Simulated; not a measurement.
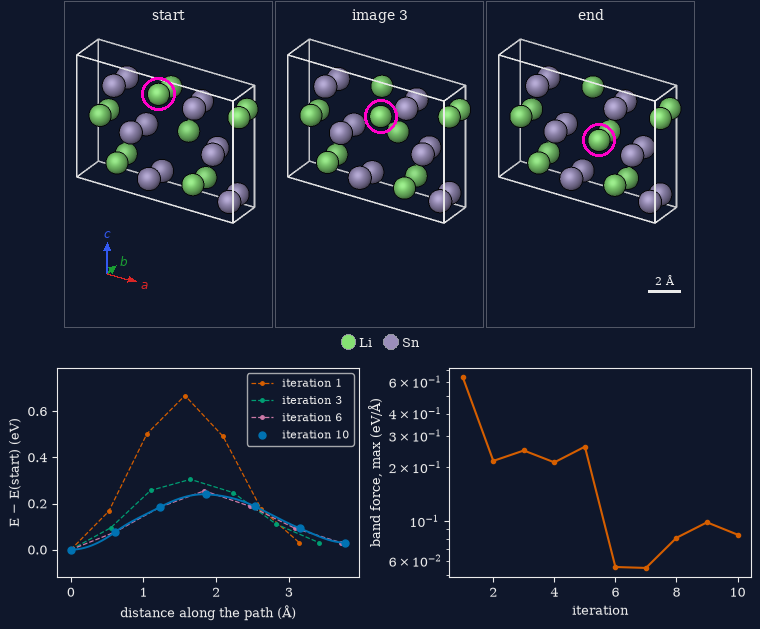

A search for the minimum-energy path of a defect cell of composition Li11Sn12 with a Li vacancy (23 atoms in the cell) by the nudged elastic band. Images are numbered from 0 (start) to 6 (end). The plot follows the band through its iterations. A spheres-only model of the simulation cell (origin moved), seen slightly off an axis. The moving atom is ringed, with any periodic copies.

Method: DFT, PAW plane waves, PBEsol. Settings: plane-wave cutoff 420 eV; k-point mesh 2 × 2 × 2; cold smearing 0.15 eV; 5 movable images; climbing image; force threshold 0.1 eV/Å; iteration limit 40.

> Did the band converge, and can the barrier be trusted?

The run is converged, with reservations. The band converged in 10 iterations. The largest component of the band force went from 0.64 to 0.084 eV/Å. The climbing image converged on the top of the path. Its curvatures weren't checked. The force threshold of 0.1 eV/Å is loose, so the barrier is approximate. The first iteration put the highest image at 0.668 eV. The energy climbs by 0.240 eV to image 3 and then falls by 0.209 eV, so the end point sits at +0.031 eV.

Limits of the set-up: the k-point mesh may be coarse for a cell with partly filled bands; the periodic images lie only 6.4 Å apart, so the values are limited by the cell's size.

Time and hardware: the run behind this (23 atoms in its input) took 11 min of wall time on 4 threads of AMD EPYC 7R43 (Zen 3). Launch command: `dft run input.yaml --threads 4 --pin off --max-ram 8192MiB --backend cpu --events-out ev --progress --plain --runs-dir out`. The host was shared with other jobs. The program was a development build.
